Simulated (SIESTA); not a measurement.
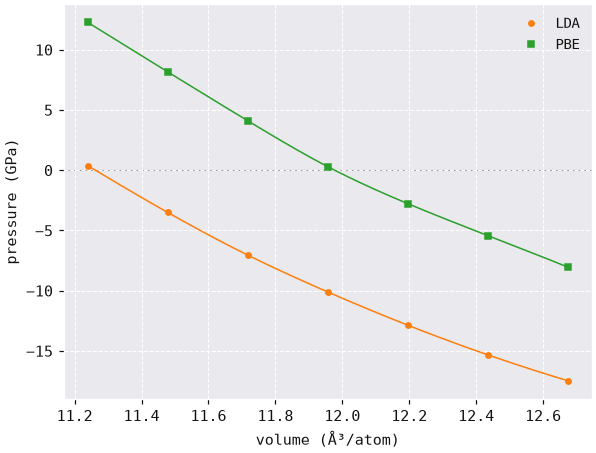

The figure shows the pressure against volume, with one curve for each functional, for AlNi (space group Pm-3m).

How it was computed, with SIESTA 5.4.2: DFT in numerical atomic orbitals with pseudopotentials, collinear spins; energies at scaled volumes of the given cell, shape and fractions fixed, counted from the fit's minimum, third-order Birch-Murnaghan fit. All runs: collinear spin.

```
       setting                                                                     value
   occupations                                                               Fermi–Dirac
smearing width                                                                   0.05 eV
    potentials  PseudoDojo 0.4 standard, converted to PSML, two zetas on semicore shells
```

Settings that differ: LDA: k mesh 7×7×7; PBE: k mesh 9×9×9.

Tabulate the plotted points.

LDA:
```tsv
volume (Å³/atom)	pressure (GPa)
11.24	0.38
11.48	-3.51
11.72	-7.05
11.96	-10.11
12.20	-12.87
12.43	-15.33
12.67	-17.48
```

PBE:
```tsv
volume (Å³/atom)	pressure (GPa)
11.24	12.27
11.48	8.16
11.72	4.10
11.96	0.29
12.20	-2.78
12.43	-5.43
12.67	-8.05
```

Keep in mind: the fit and the printed pressures may not fully agree, or the minimum may lie near the end of the range (LDA); mulliken charges of long orbitals; short basis over semicore shells.

Wall time of the runs with 2 atoms in the input: LDA single point (7 runs), 1.7 to 2 min each; PBE single point (7 runs), 4 to 5 min each; LDA equation of state, 13 min; PBE equation of state, 32 min. They ran on one thread of AMD EPYC 9R45 (Zen 5) or Arm Neoverse V1. This isn't a like-for-like benchmark. The hosts were shared, so the times are rough.
